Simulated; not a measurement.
```
CELL_PARAMETERS angstrom
4.01132 0.00000 0.00000
2.00566 -3.47391 0.00000
2.00566 -1.15797 -6.54588
ATOMIC_POSITIONS crystal
Al 0.95069 0.99976 0.00072
Ga 0.53626 0.50013 0.49961
As 0.15875 0.12484 0.62547
As 0.57541 0.62527 0.12419
```

Space group P1; a cell that goes back to a database of computed crystals (as listed there, or changed since), not necessarily the ambient phase; not relaxed (largest force 0.3 eV/Å); computed pressure about −2 GPa in this cell.

Theory: DFT LDA, scalar-relativistic, plane waves, PAW.

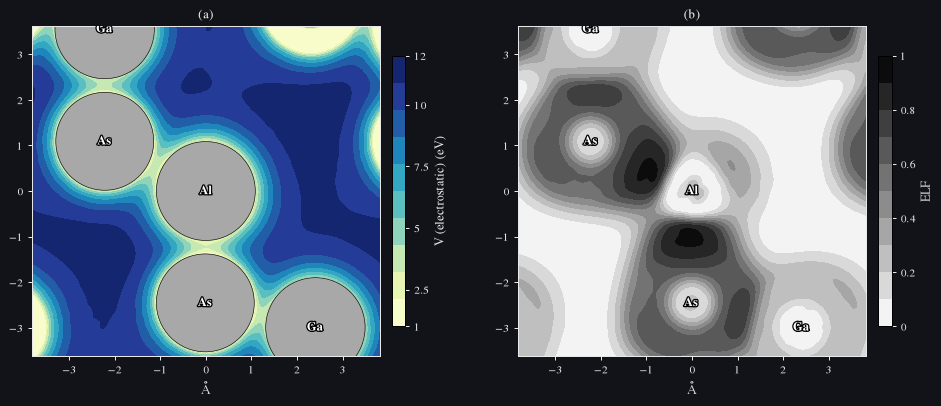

AlGaAs2. (a) electrostatic potential energy of an electron; (b) electron localisation function on the (11̄0) plane of the conventional cell. Grey discs cover the atomic cores in the potential map.

Question: What does the map show?

Answer:
- The plane passes through Al, Ga and As nuclei.
- Al–As (2.46 Å): the ELF peaks at about 0.90 between the atoms; a covalent bond.
- Ga–As (2.47 Å): the ELF peaks at about 0.80 between the atoms (localised, covalent bonding).
- Outside the cores the potential energy rises away from the atoms and is highest about 2.4 Å from the nearest atoms; its zero is arbitrary.

Question: Does the calculation give a band gap?

Answer: It is gapped, with a Kohn–Sham gap of 0.62 eV at the computed k-points, an upper bound to the gap of this method.

The LDA single point behind this (4 atoms in its input) took 2.4 min on 2 threads of Arm Neoverse V1, with a peak memory of 1.7 GiB. Command: `dft run input.yaml --threads 2 --pin off --max-ram 5120MiB --backend cpu --events-out ev --progress --plain --runs-dir out`. The host was shared, so the time is rough. The program was a development build.
